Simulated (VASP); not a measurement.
## Energy of CrSBr along an even scaling of the cell

System: CrSBr (Pmmn, 6 atoms in the cell).
Method: Kohn-Sham DFT of a periodic cell, PBEsol, VASP PAW PBE potentials, recommended, spin-polarised (VASP 6.6.1).

The 7 runs differ only in the geometry, by an even scaling of the cell at fixed fractional positions. The structure derives from a Materials Project entry.

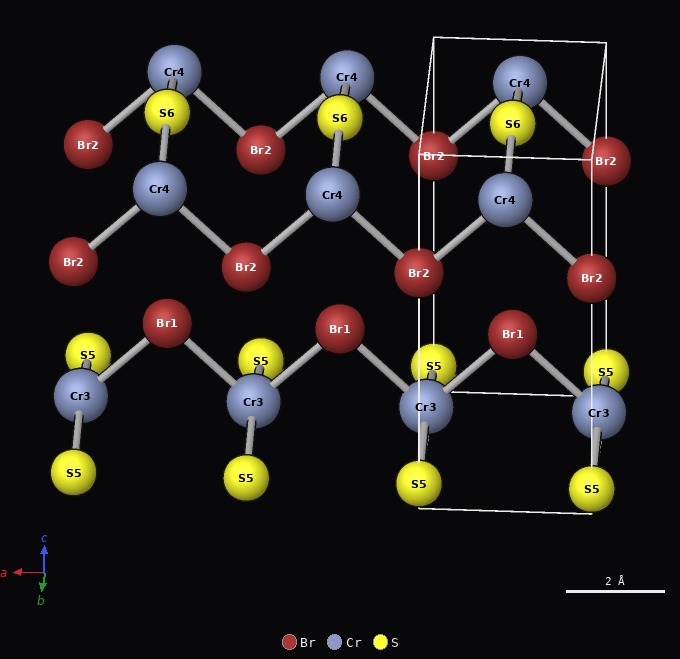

Figure 1. The structure of run 4 (ball-and-stick view of the cell of the calculation, repeated 3 × 1 × 1, seen at an oblique angle; atoms are numbered from 1 in the order of the input). An atom can appear more than once, as a periodic image.

### INCAR of run 4
```
PREC = Accurate
ENCUT = 520
EDIFF = 1E-7
ISMEAR = -1
SIGMA = 0.05
LREAL = F
LASPH = T
NELM = 100
ALGO = Normal
ISIF = 2
LWAVE = F
LCHARG = F
ISPIN = 2
MAGMOM = 0 0 3 3 0 0
LORBIT = 11
LMAXMIX = 4
GGA = PS
NBANDS = 38
KPAR = 2
```

### KPOINTS of run 4
```
regular mesh
0
Gamma
  8 6 3
```

### POSCAR of run 4
```
CrSBr
1.0
    3.5404561400      0.0000000000      0.0000000000
    0.0000000000      4.7554718500      0.0000000000
    0.0000000000      0.0000000000      8.3940423500
Br Cr S
2 2 2
Direct
    0.5000000000      0.5000000000      0.3340421400
    0.0000000000      0.0000000000      0.6659578600
    0.0000000000      0.5000000000      0.1212566000
    0.5000000000      0.0000000000      0.8787434000
    0.0000000000      0.0000000000      0.0704985700
    0.5000000000      0.5000000000      0.9295014300
```

Command:
```bash
cat potpaw_PBE.64/Br/POTCAR potpaw_PBE.64/Cr_pv/POTCAR potpaw_PBE.64/S/POTCAR > POTCAR
mpirun -np 2 vasp_std > vasp.out
```

Run 2 differs from it as follows:
```diff
-    3.5404561400      0.0000000000      0.0000000000
-    0.0000000000      4.7554718500      0.0000000000
-    0.0000000000      0.0000000000      8.3940423500
+    3.4926062724      0.0000000000      0.0000000000
+    0.0000000000      4.6912008382      0.0000000000
+    0.0000000000      0.0000000000      8.2805954384
```

### Results, with one run withheld

| run | volume per atom (Å³) | free energy per atom, from the lowest run given (meV) | pressure (GPa) | gap on the mesh (eV) |
| --- | --- | --- | --- | --- |
| 1 | 22.141 | 0.00 | 1.39 | 0.34 |
| 2 | 22.612 | ? | ? | ? |
| 3 | 23.083 | 0.77 | −1.61 | 0.30 |
| 4 | 23.554 | 7.29 | −2.87 | 0.28 |
| 5 | 24.026 | 17.31 | −3.99 | 0.27 |
| 6 | 24.497 | 30.45 | −4.99 | 0.25 |
| 7 | 24.968 | 46.36 | −5.88 | 0.23 |

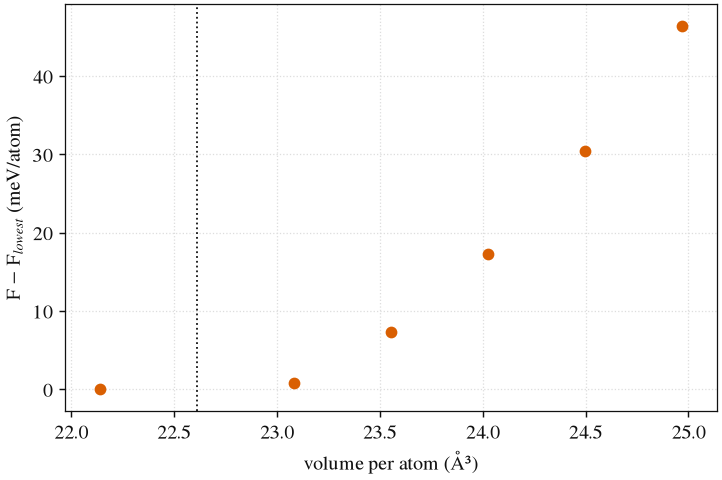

Figure 2. Free energy per atom of the runs given; the dotted line marks run 2.

Estimate the energy of run 2 from the others.

A cubic polynomial in V^(−2/3) (the Birch–Murnaghan form), fitted to the 6 runs given, misses them by at most 0.01 meV per atom. With x = V^(−2/3) − 0.12127 Å⁻², it reads F = 9.6216 − 5746.9 x + 7.1447e+05 x² + 1.5002e+06 x³ (meV per atom). At run 2 it gives −1.81 meV per atom, and the run itself gives −1.82. The slope of the fit gives a pressure −dF/dV of −0.16 GPa there, and the run prints −0.19 GPa. The fit has its minimum at 22.562 Å³ per atom, where V d²F/dV² gives 72.5 GPa. Cell shape and fractional positions are held, so this is the stiffness under even scaling; the relaxed bulk modulus wasn't computed and can be far lower in a crystal of layers, chains or molecules like this one. The gap on the mesh goes, without turning, from 0.34 eV in run 1 to 0.23 eV in run 7; run 2 has 0.32 eV. These are gaps of this functional on this mesh, which can miss the band edges; they aren't the measured gap.

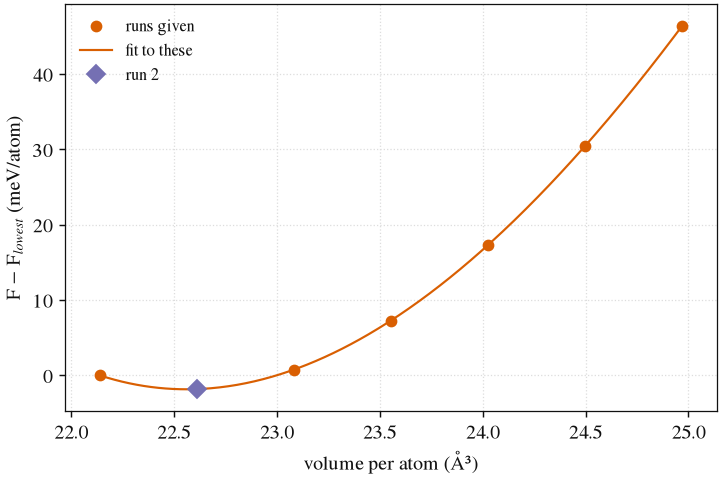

Figure 3. The fit and the withheld run.

### OSZICAR and lines of OUTCAR (run 2)
```
N       E                     dE             d eps       ncg     rms          rms(c)
DAV:   1     0.466514042732E+03    0.46651E+03   -0.24922E+04  6536   0.124E+03
DAV:   2     0.416235756908E+00   -0.46610E+03   -0.44109E+03  6598   0.334E+02
DAV:   3    -0.398523321649E+02   -0.40269E+02   -0.39533E+02  7262   0.100E+02
DAV:   4    -0.408305510749E+02   -0.97822E+00   -0.97638E+00  7126   0.159E+01
DAV:   5    -0.408549820483E+02   -0.24431E-01   -0.24428E-01  8716   0.237E+00    0.208E+01
DAV:   6    -0.391991183873E+02    0.16559E+01   -0.28188E+01  7240   0.452E+01    0.185E+01
DAV:   7    -0.374268598528E+02    0.17723E+01   -0.12232E+01  6866   0.366E+01    0.837E+00
DAV:   8    -0.373715208310E+02    0.55339E-01   -0.10482E+00  7020   0.543E+00    0.371E+00
DAV:   9    -0.373456885486E+02    0.25832E-01   -0.20185E-01  7868   0.376E+00    0.114E+00
DAV:  10    -0.373420170322E+02    0.36715E-02   -0.51069E-02  7082   0.178E+00    0.469E-01
DAV:  11    -0.373423024377E+02   -0.28541E-03   -0.29579E-03  7738   0.297E-01    0.208E-01
DAV:  12    -0.373424208008E+02   -0.11836E-03   -0.35797E-04  7726   0.105E-01    0.114E-01
DAV:  13    -0.373424635371E+02   -0.42736E-04   -0.78698E-05  7000   0.446E-02    0.411E-02
DAV:  14    -0.373424780394E+02   -0.14502E-04   -0.24881E-05  7156   0.234E-02    0.190E-02
DAV:  15    -0.373424829829E+02   -0.49435E-05   -0.92996E-06  7122   0.123E-02    0.106E-02
DAV:  16    -0.373424846640E+02   -0.16811E-05   -0.11769E-06  7030   0.537E-03    0.494E-03
DAV:  17    -0.373424862931E+02   -0.16291E-05   -0.12953E-06  6636   0.467E-03    0.264E-03
DAV:  18    -0.373424865281E+02   -0.23498E-06   -0.19289E-07  5996   0.175E-03    0.934E-04
DAV:  19    -0.373424866091E+02   -0.81003E-07   -0.66914E-08  4294   0.105E-03
   1 F= -.37342487E+02 E0= -.37342073E+02  d E =-.828120E-03  mag=     6.0000
[... from OUTCAR:]
  free energy    TOTEN  =       -37.34248661 eV
  energy without entropy =      -37.34165849  energy(sigma->0) =      -37.34207255
 E-fermi :   3.4941     XC(G=0):  -9.3655     alpha+bet : -9.4658
  free  energy   TOTEN  =       -37.3424866091 eV
  energy  without entropy=      -37.3416584887  energy(sigma->0) =      -37.34207255
```

Notes: Semilocal DFT without U tends to delocalise the d electrons of such compounds and to underestimate the gap.

Wall times with 6 atoms in the input: PBEsol equation of state (6 runs), 9.2 to 11 min each; PBEsol single point, 10 min. They ran on 2 MPI ranks of AMD EPYC 7R43 (Zen 3). Each time covers all that its run computed. The hosts were shared with other jobs, which can slow a run.
